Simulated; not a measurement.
In23BiP24: several calculations on one system

## 1. Relaxation

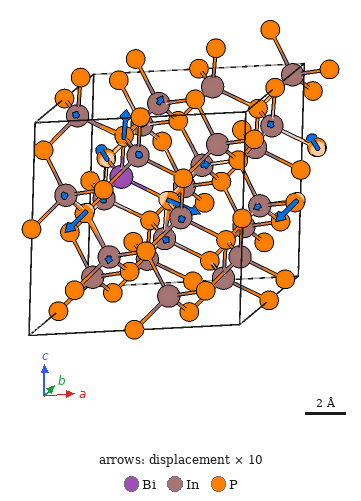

A relaxation of a defect cell of composition In23BiP24. The starting structure is drawn faded, the final one solid; blue arrows show the displacements, 10 times their true length.

The picture is a ball-and-stick view of the cell of the calculation (origin shifted), seen slightly off an axis.

Case: Bi on a In site (b), charge +0, atoms relaxed at the host's cell.

Computed with DFT PBE, scalar-relativistic, plane waves, PAW. Set-up: plane-wave cutoff 420 eV; k-point mesh 2 × 2 × 2; occupations gaussian; smearing width 0.01 eV; no spin polarisation; atoms relaxed in a fixed cell; force threshold 0.025 eV/Å; at most 45 steps.

**Atoms of which element are displaced furthest, and by how much?**

Phosphorus: up to 0.19 Å, against 0.05 Å for indium.

**What did the optimiser do to the structure, and how much energy did it gain?**

After 2 accepted moves (3 points after the start) the energy has fallen by 0.595 eV per cell of the calculation. The largest force component goes from 1.7 to 0.023 eV/Å. The line search rejected the trial step at point 2 of the run, counted from 0. The largest moves, 0.19 Å, are those of P atoms. Largest moves by element: P 0.19 Å, In 0.05 Å, Bi 0.02 Å. The lattice vectors keep their values. Some distances before and after: Bi–P 2.587 → 2.776 Å, Bi–P 2.578 → 2.762 Å, In–P 2.587 → 2.564 Å, In–P 2.578 → 2.585 Å. Bond angles that change, for instance: P–In–P 109.4° → 105.2°, In–P–In 109.6° → 113.4°, P–In–P 109.6° → 105.9°. Cost: 3.2 min on 4 threads of Arm Neoverse V2, with other jobs on the host, peak memory 6.2 GiB.

## 2. Relaxation

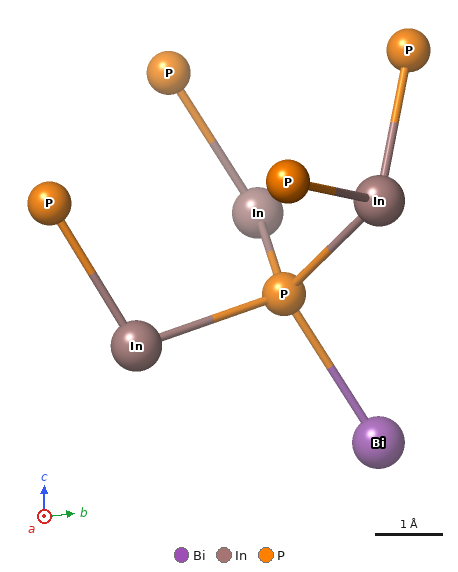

A defect cell of composition In$_{23}$BiP$_{24}$ (cell charge +2), before the relaxation. Style: ball-and-stick. Shown: the atoms within 4.2 Å of the atom that moves most (axes of the cell of the calculation), along the a axis.

Case: Bi on a In site (b), charge +2, atoms relaxed at the host's cell.

Level of theory: DFT PBE, scalar-relativistic, plane waves, PAW.

Settings: plane-wave cutoff 420 eV; k-point mesh 2 × 2 × 2; occupations gaussian; smearing width 0.01 eV; no spin polarisation; atoms relaxed in a fixed cell; force threshold 0.025 eV/Å; at most 45 steps.

```
CELL_PARAMETERS angstrom
4.20747 -7.28756 -6.90212
-8.41495 0.00000 -6.90212
4.20747 7.28756 -6.90212
ATOMIC_POSITIONS crystal
Bi 0.66719 0.50052 0.33385
In 0.33330 0.16663 0.99997
In 0.00239 0.32861 0.16520
In 0.49853 0.83573 0.16195
In 0.49528 0.33187 0.66906
In 0.16645 0.99961 0.33335
In 0.83322 0.66967 0.99576
In 0.16628 0.50002 0.83312
In 0.83634 0.16243 0.49989
In 0.66669 0.99978 0.83294
In 0.32909 0.66655 0.50301
In 0.00007 0.83341 0.66674
In 0.66838 0.83658 0.50308
In 0.32909 0.50262 0.16557
In 0.00325 0.66975 0.33505
In 0.49890 0.16242 0.33595
In 0.49966 0.66678 0.83277
In 0.16610 0.33299 0.50011
In 0.83345 0.99944 0.16632
In 0.16635 0.83413 0.99928
In 0.83642 0.50171 0.66992
In 0.66928 0.33224 0.99575
In 0.33261 0.99969 0.66746
In 0.00080 0.16594 0.83302
P 0.53572 0.36905 0.20238
P 0.20866 0.04199 0.87532
P 0.87530 0.20719 0.04110
P 0.37443 0.70864 0.04052
P 0.37385 0.20777 0.54197
P 0.04194 0.87600 0.20753
P 0.70769 0.54248 0.87541
P 0.04266 0.37420 0.70861
P 0.70915 0.04207 0.37435
P 0.54086 0.87527 0.70933
P 0.20874 0.54102 0.37581
P 0.87492 0.70825 0.54158
P 0.53527 0.71932 0.37705
P 0.20866 0.37495 0.04077
P 0.88599 0.54371 0.20193
P 0.37410 0.04199 0.20829
P 0.37481 0.54161 0.70897
P 0.04231 0.20814 0.37495
P 0.70828 0.87564 0.04147
P 0.04265 0.70854 0.87435
P 0.71038 0.36860 0.55266
P 0.54162 0.20743 0.87532
P 0.20768 0.87598 0.54187
P 0.87520 0.04102 0.70932
```

### Predict the outcome.

The largest moves, 0.054 Å, are those of P37, P39 and P45. P45 goes roughly along [−1 1 −3]. Largest moves by element: P 0.054 Å, In 0.028 Å, Bi 0.014 Å. The lattice vectors keep their values. Some distances before and after: Bi1–P45 2.709 → 2.661 Å, In21–P45 2.601 → 2.627 Å, In5–P45 2.593 → 2.618 Å. Over 3 geometry steps the energy falls by 57.6 meV per cell of the calculation. Largest force component: 0.36 eV/Å at the start, 0.013 eV/Å at the end.

History of the run:

| step | E − E(0), meV/atom | largest force component, eV/Å |
| --- | --- | --- |
| 0 | 0.00 | 0.3612 |
| 1 | -0.56 | 0.3390 |
| 2 | -1.19 | 0.0334 |
| 3 | -1.20 | 0.0134 |

The end point in the same view:

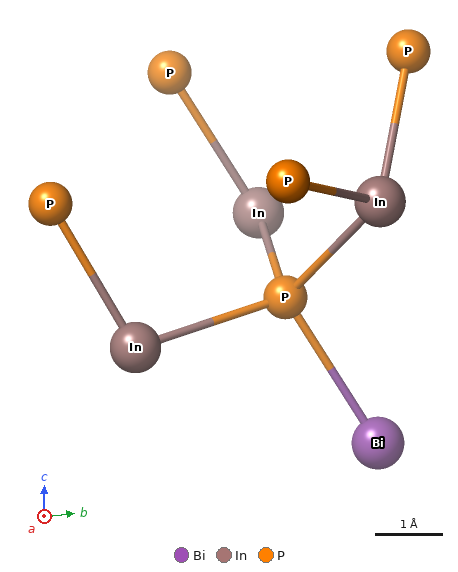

Limits of the set-up: the cell is charged, on a uniform background, and energies carry no finite-size correction.

## 3. Defect

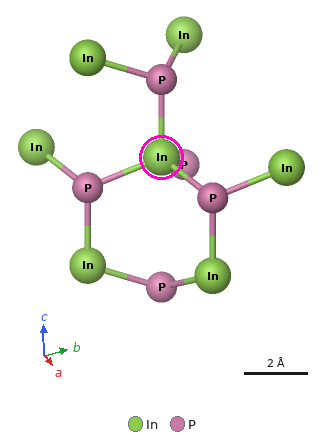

Perfect InP. Style: ball-and-stick. Shown: the atoms within 4.6 Å of one point, in a slice 5.0 Å thick across the line of sight, from a free direction.

The calculation used an electronic-structure code, DFT PBE, scalar-relativistic, plane waves, PAW. (plane-wave cutoff 420 eV; k-point mesh 2 × 2 × 2; occupations gaussian; smearing width 0.01 eV; collinear spin) The cell is small and the k-mesh coarse, so the numbers are rough. A uniform background neutralises the charged cell. The axes drawn are those of the host's conventional cell.

An indium atom is replaced by bismuth at the ringed place, in charge state +1. The supercell has 48 sites, and the atoms are relaxed at the host's cell.

Predict the relaxed surroundings of the defect.

In the host the In atom has 4 P at 2.58 to 2.59 Å; the Bi atom ends with 4 P at 2.71 to 2.72 Å. Of the host's atoms, a phosphorus atom moves furthest from its site, by 0.13 Å.

The relaxed defect, seen from the same direction:

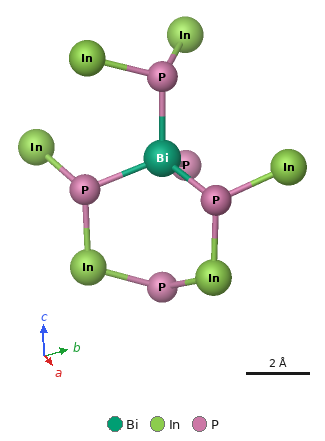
